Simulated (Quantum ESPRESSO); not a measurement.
# ZnO: 7 runs along one coordinate

System: ZnO (Fm-3m, 2 atoms in the cell).
Method: Kohn-Sham DFT of a periodic cell, PBE, SSSP 1.3 efficiency PBE, no spin polarisation (Quantum ESPRESSO 7.5).

The 7 runs differ only in the geometry, by an even scaling of the cell at fixed fractional positions. The structure derives from a Materials Project entry.

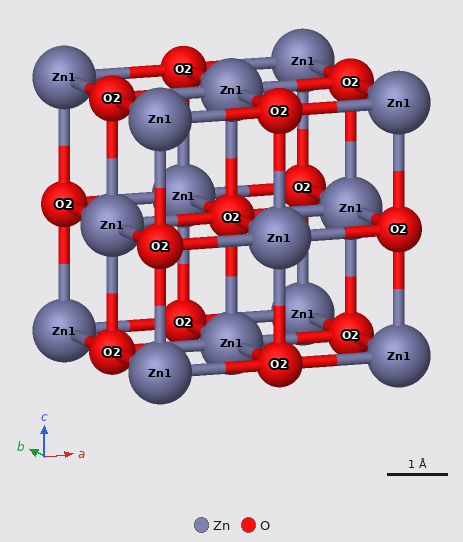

Figure 1. The structure of run 4 (ball-and-stick view of the cell 4 times as large as that of the calculation, set on its symmetry axes, seen slightly off an axis; atoms are numbered from 1 in the order of the input).

## The input of run 4
```
&CONTROL
  calculation = 'scf'
  prefix = 'pwscf'
  outdir = './tmp'
  pseudo_dir = './pseudo'
  tprnfor = .true.
  tstress = .true.
  disk_io = 'low'
/
&SYSTEM
  ibrav = 0
  nat = 2
  ntyp = 2
  ecutwfc = 55
  ecutrho = 440
  nbnd = 20
  occupations = 'smearing'
  smearing = 'fd'
  degauss = 0.00367493
/
&ELECTRONS
  conv_thr = 4d-10
  electron_maxstep = 120
  mixing_beta = 0.5
/
ATOMIC_SPECIES
Zn    65.3800 Zn_pbe_v1.uspp.F.UPF
O     15.9990 O.pbe-n-kjpaw_psl.0.1.UPF
CELL_PARAMETERS angstrom
   0.0000000000    2.1694420000    2.1694420000
   2.1694420000    0.0000000000    2.1694420000
   2.1694420000    2.1694420000    0.0000000000
ATOMIC_POSITIONS crystal
Zn     0.0000000000    0.0000000000    0.0000000000
O      0.5000000000    0.5000000000    0.5000000000
K_POINTS automatic
11 11 11 0 0 0
```

## File pp_density.in of run 4
```
&INPUTPP
  prefix = 'pwscf'
  outdir = './tmp'
  filplot = 'density.dat'
  plot_num = 0
/
&PLOT
  nfile = 1
  filepp(1) = 'density.dat'
  iflag = 3
  output_format = 6
  fileout = 'density.cube'
/
```

## File pp_potential.in of run 4
```
&INPUTPP
  prefix = 'pwscf'
  outdir = './tmp'
  filplot = 'potential.dat'
  plot_num = 11
/
&PLOT
  nfile = 1
  filepp(1) = 'potential.dat'
  iflag = 3
  output_format = 6
  fileout = 'potential.cube'
/
```

Command:
```bash
OMP_NUM_THREADS=1 pw.x -in pw.in > pw.out
OMP_NUM_THREADS=1 pp.x -in pp_density.in > pp_density.out
OMP_NUM_THREADS=1 pp.x -in pp_potential.in > pp_potential.out
```

Run 3 has the same physical settings and fractional positions; its lattice vectors (Å) are:
```
   0.000000    2.154882    2.154882
   2.154882    0.000000    2.154882
   2.154882    2.154882    0.000000
```

## Results, with one run withheld

```csv
run,volume per atom (Å³),"free energy per atom, from the lowest run given (meV)",pressure (GPa),gap on the mesh (eV)
1,9.598,18.91,10.72,1.03
2,9.802,7.59,6.43,0.93
3,10.006,?,?,?
4,10.210,0.00,−0.84,0.74
5,10.415,2.65,−3.91,0.65
6,10.619,9.04,−6.66,0.57
7,10.823,18.72,−9.12,0.49
```

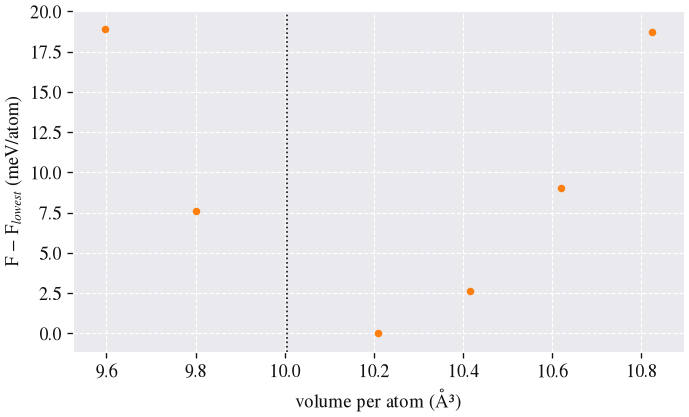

Figure 2. Free energy per atom of the runs given; the dotted line marks run 3.

What should run 3 give?

A cubic polynomial in V^(−2/3) (the Birch–Murnaghan form), fitted to the 6 runs given, misses them by at most 0.01 meV per atom. With x = V^(−2/3) − 0.21221 Å⁻², it reads F = 0.067985 − 373.08 x + 2.5933e+05 x² + 3.6735e+05 x³ (meV per atom). At run 3 it gives 1.47 meV per atom, and the run itself gives 1.47. The slope of the fit gives a pressure −dF/dV of 2.92 GPa there, and the run prints 2.59 GPa. The two needn't agree exactly: the fit is approximate, and the printed stress is taken on a finite basis. The fit has its minimum at 10.178 Å³ per atom, where V d²F/dV² gives 165 GPa: the bulk modulus at this level, since symmetry fixes the shape and the positions. The gap on the mesh goes, without turning, from 1.03 eV in run 1 to 0.49 eV in run 7; run 3 has 0.83 eV. These are gaps of this functional on this mesh, which can miss the band edges; they aren't the measured gap.

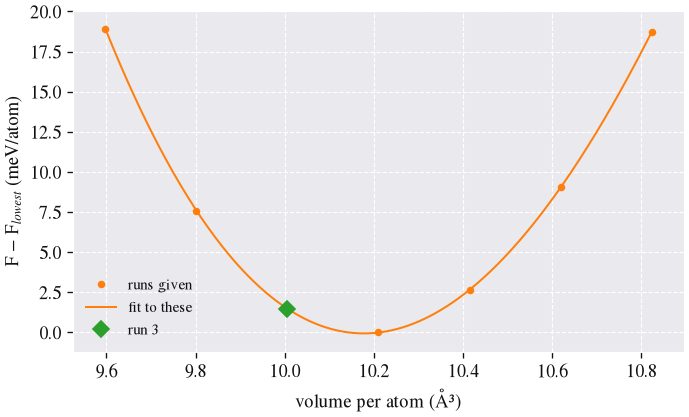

Figure 3. The fit and the withheld run.

## Some lines of the output (run 3)
```
[...]
     number of k points=    56  Fermi-Dirac smearing, width (Ry)=  0.0037
     total energy              =    -503.12029381 Ry
     total energy              =    -503.23330991 Ry
     total energy              =    -503.26344133 Ry
     total energy              =    -503.26381732 Ry
     total energy              =    -503.26389179 Ry
     total energy              =    -503.26389355 Ry
     total energy              =    -503.26389368 Ry
     total energy              =    -503.26389369 Ry
     the Fermi energy is    12.0811 ev
!    total energy              =    -503.26389369 Ry
     The total energy is F=E-TS. E is the sum of the following terms:
     Computing stress (Cartesian axis) and pressure
          total   stress  (Ry/bohr**3)                   (kbar)     P=       25.90
```

Timing: 7 timed runs behind this (PBE single point; inputs of 2 atoms) took 15 to 19 s of wall time each (median 16 s), on one thread of Intel Xeon Platinum 8488C (Sapphire Rapids). The hosts were shared, so the times are rough.
